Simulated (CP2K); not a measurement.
## Single-point calculation of HgTe

- system: HgTe (F-43m, 2 atoms in the cell)
- method: DFT, PBE, Gaussian and plane waves, basis SZV-MOLOPT-SR-GTH, GTH potentials (CP2K 2026.2)

The structure derives from an entry of the Crystallography Open Database. The geometry comes from this level: r2SCAN (a point of a series of volumes). It belongs to a series of runs on one base structure; here: volume -12%.

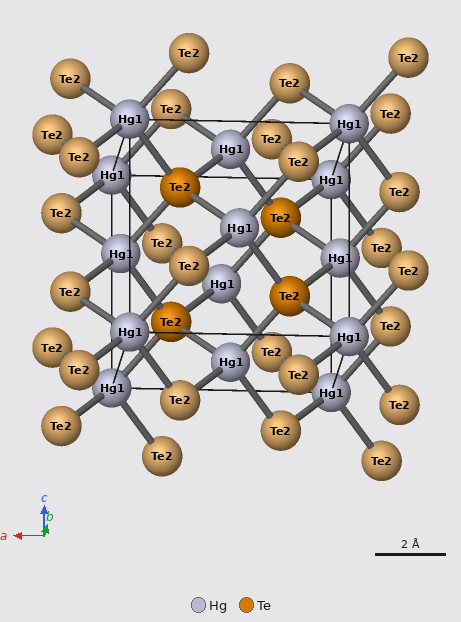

The input geometry (ball-and-stick view of the cell 4 times as large as that of the calculation, set on its symmetry axes, seen at an oblique angle; neighbours outside the cell are drawn fainter; atoms are numbered from 1 in the order of the input). Near neighbours in the crystal (not all of them lie inside the picture): Hg has 4 Te at 2.73 Å; Te has 4 Hg at 2.73 Å.

The input
```
&GLOBAL
 PROJECT run
 RUN_TYPE ENERGY_FORCE
 PRINT_LEVEL LOW
&END GLOBAL
&FORCE_EVAL
 METHOD QS
 STRESS_TENSOR ANALYTICAL
 &DFT
  BASIS_SET_FILE_NAME BASIS_MOLOPT
  POTENTIAL_FILE_NAME GTH_POTENTIALS
  &QS
   EXTRAPOLATION USE_GUESS
  &END QS
  &MGRID
   CUTOFF 350
   REL_CUTOFF 50
  &END MGRID
  &XC
   &XC_FUNCTIONAL PBE
   &END XC_FUNCTIONAL
  &END XC
  &KPOINTS
   SCHEME MONKHORST-PACK 5 5 5
   SYMMETRY F
   FULL_GRID F
  &END KPOINTS
  &SCF
   ADDED_MOS 8
   EPS_SCF 1e-6
   MAX_SCF 80
   &DIAGONALIZATION
   &END DIAGONALIZATION
   &MIXING
    METHOD BROYDEN_MIXING
    ALPHA 0.3
   &END MIXING
   &SMEAR
    METHOD FERMI_DIRAC
    ELECTRONIC_TEMPERATURE [K] 232
   &END SMEAR
   &PRINT
    &ITERATION_INFO
    &END ITERATION_INFO
   &END PRINT
  &END SCF
 &END DFT
 &SUBSYS
  &CELL
   A 4.45758000 0.00000000 0.00000000
   B 2.22879000 3.86037752 0.00000000
   C 2.22879000 1.28679251 3.63959883
  &END CELL
  &COORD
   SCALED
   Hg -0.00000000 0.00000000 0.00000000
   Te 0.25000000 0.25000000 0.25000000
  &END COORD
  &KIND Hg
   BASIS_SET SZV-MOLOPT-SR-GTH
   POTENTIAL GTH-PBE
  &END KIND
  &KIND Te
   BASIS_SET SZV-MOLOPT-SR-GTH
   POTENTIAL GTH-PBE
  &END KIND
 &END SUBSYS
 &PRINT
  &STRESS_TENSOR
  &END STRESS_TENSOR
  &FORCES
  &END FORCES
 &END PRINT
&END FORCE_EVAL
```

Machine: 2 threads of Arm Neoverse V1, 24 GiB of memory available, shared host.

Launch command:
```bash
cp2k.psmp -i run.inp
```

The program's output
```
tf11g7

 CP2K| version string:                                       CP2K version 2026.2
 CP2K|            -lib tblite libvori libbqb
 CP2K| Input file name                                                   run.inp

 GLOBAL| Force Environment number                                              1
 GLOBAL| Cholesky decomposition library                                ScaLAPACK
 GLOBAL| Direct generalized diagonalization requested                          F
 GLOBAL| Matrix multiplication library                                 ScaLAPACK

 GENERATE|  Preliminary Number of Bonds generated:                             0
 GENERATE|  Achieved consistency in connectivity generation.

 *******************************************************************************
 *******************************************************************************
 **                                                                           **
 **     #####                         ##              ##                      **
 **    ##   ##            ##          ##              ##                      **
 **   ##     ##                       ##            ######                    **
 **   ##     ##  ##   ##  ##   #####  ##  ##   ####   ##    #####    #####    **
 **   ##     ##  ##   ##  ##  ##      ## ##   ##      ##   ##   ##  ##   ##   **
 **   ##  ## ##  ##   ##  ##  ##      ####     ###    ##   ######   ######    **
 **    ##  ###   ##   ##  ##  ##      ## ##      ##   ##   ##       ##        **
 **     #######   #####   ##   #####  ##  ##  ####    ##    #####   ##        **
 **           ##                                                    ##        **
 **                                                                           **
 **                                                ... make the atoms dance   **
 **                                                                           **
 **                      J. Chem. Phys. 152, 194103 (2020)                    **
 **                                                                           **
 *******************************************************************************

 *** available. The full set of unoccupied MOs will be used. Use           ***
 *** 'ADDED_MOS -1' to always use all available MOs and to get rid of this ***
 *** warning.                                                              ***

 TOTAL NUMBERS AND MAXIMUM NUMBERS

  Total number of            - Atomic kinds:                                   2
                             - Atoms:                                          2
                             - Shell sets:                                     2
                             - Shells:                                         5
                             - Primitive Cartesian functions:                 11
                             - Cartesian basis functions:                     14
                             - Spherical basis functions:                     13

  Maximum angular momentum of- Orbital basis functions:                        2
                             - Local part of the GTH pseudopotential:          0
                             - Non-local part of the GTH pseudopotential:      4

 SCF PARAMETERS         Density guess:                                    ATOMIC
                        --------------------------------------------------------
                        max_scf:                                              80
                        max_scf_history:                                       0
                        max_diis:                                              4
                        --------------------------------------------------------
                        eps_scf:                                        1.00E-06
                        eps_scf_history:                                0.00E+00
                        eps_diis:                                       1.00E-01
                        eps_eigval:                                     1.00E-05
                        --------------------------------------------------------
                        level_shift [a.u.]:                             0.000000
                        added MOs                                         4    0
                        --------------------------------------------------------
                        Mixing method:                            BROYDEN_MIXING
                                                charge density mixing in g-space
                        --------------------------------------------------------
                        Smear method:                                FERMI_DIRAC
                        Electronic temperature [K]:                        232.0
                        Electronic temperature [a.u.]:                  7.35E-04
                        Accuracy threshold:                             1.00E-10
                        --------------------------------------------------------
                        No outer SCF

 Extrapolation method: initial_guess

 Number of electrons:                                                         18
 Number of occupied orbitals:                                                  9
 Number of molecular orbitals:                                                13

 Number of orbital functions:                                                 13
 Number of independent orbital functions:                                     13

 SCF WAVEFUNCTION OPTIMIZATION

  ------------------------------------------------------------------------------
     1 NoMix/Diag. 0.30E+00    0.2     1.16996239       -49.3799006762 -4.94E+01
     2 Broy./Diag. 0.30E+00    0.3     0.00557983       -49.5377341627 -1.58E-01
     3 Broy./Diag. 0.30E+00    0.3     0.01393597       -49.3010303732  2.37E-01
     4 Broy./Diag. 0.30E+00    0.3     0.00074237       -49.2613923179  3.96E-02
     5 Broy./Diag. 0.30E+00    0.3     0.00069714       -49.2604972325  8.95E-04
     6 Broy./Diag. 0.30E+00    0.3     0.00030293       -49.2602664128  2.31E-04
     7 Broy./Diag. 0.30E+00    0.3     0.00007287       -49.2602993858 -3.30E-05
     8 Broy./Diag. 0.30E+00    0.3     0.00002075       -49.2602576696  4.17E-05
     9 Broy./Diag. 0.30E+00    0.3     0.00000068       -49.2602385534  1.91E-05

  *** SCF run converged in     9 steps ***

  Electronic density on regular grids:        -17.9999999930        0.0000000070
  Core density on regular grids:               17.9999999967       -0.0000000033
  Total charge density on r-space grids:        0.0000000038
  Total charge density g-space grids:           0.0000000038

  Overlap energy of the core charge distribution:               0.00000001047368
  Self energy of the core charge distribution:                -88.92763962189808
  Core Hamiltonian energy:                                     25.96013359055375
  Hartree energy:                                              21.57690866419816
  Exchange-correlation energy:                                 -7.86962274183428
  Electronic entropic energy:                                  -0.00001845482800
  Fermi energy:                                                 0.19476584077150

  Total energy:                                               -49.26023855342046
  Total energy (extrapolated to T->0):                        -49.26022932600646

 ENERGY| Total FORCE_EVAL ( QS ) energy [hartree]            -49.260243447471858

 FORCES| Atomic forces [hartree/bohr]
 FORCES|   Atom     x               y               z               |f|
 FORCES|      1 -4.37078579E-08 -2.15668755E-08 -8.17787529E-09   4.94204877E-08
 FORCES|      2  8.35645353E-08  4.45780471E-08  2.44490690E-08   9.78161072E-08
 FORCES| Sum     3.98566774E-08  2.30111717E-08  1.62711938E-08
 FORCES| Total atomic force                                       4.88141424E-08

 STRESS| Analytical stress tensor [bar]
 STRESS|                        x                   y                   z
 STRESS|      x        1.32413086350E+05  -1.08260231104E-02  -7.65520332193E-03
 STRESS|      y       -1.08260231104E-02   1.32413094486E+05  -9.65361128176E-02
 STRESS|      z       -7.65520332193E-03  -9.65361128176E-02   1.32413347022E+05
 STRESS| 1/3 Trace                                             1.32413175953E+05
 STRESS| Determinant                                           2.32163320682E+15

 STRESS| Eigenvectors and eigenvalues of the analytical stress tensor [bar]
 STRESS|                        1                   2                   3
 STRESS| Eigenvalues   1.32413056409E+05   1.32413091704E+05   1.32413379745E+05
 STRESS|      x           0.391205314734     -0.920212935168     -0.012905645023
 STRESS|      y           0.870245611079      0.374452123554     -0.320090898907
 STRESS|      z           0.299384331789      0.113990179911      0.947298928936
```

Results in brief

| quantity | value |
| --- | --- |
| outcome | converged |
| space group (tolerance 0.01 Å) | F-43m (216) |
| free energy | −1340.4395 eV |
| pressure | 13.24 GPa |
| largest force (length of the vector) | under 0.001 eV/Å |
| wall time | 3.6 s (CPU time 6.5 s) |
| peak memory | 0.23 GiB |

Notes

Spin–orbit coupling is left out, which matters for Hg. The cell is under a pressure of 13.2 GPa at this level, so it is not at its equilibrium volume.
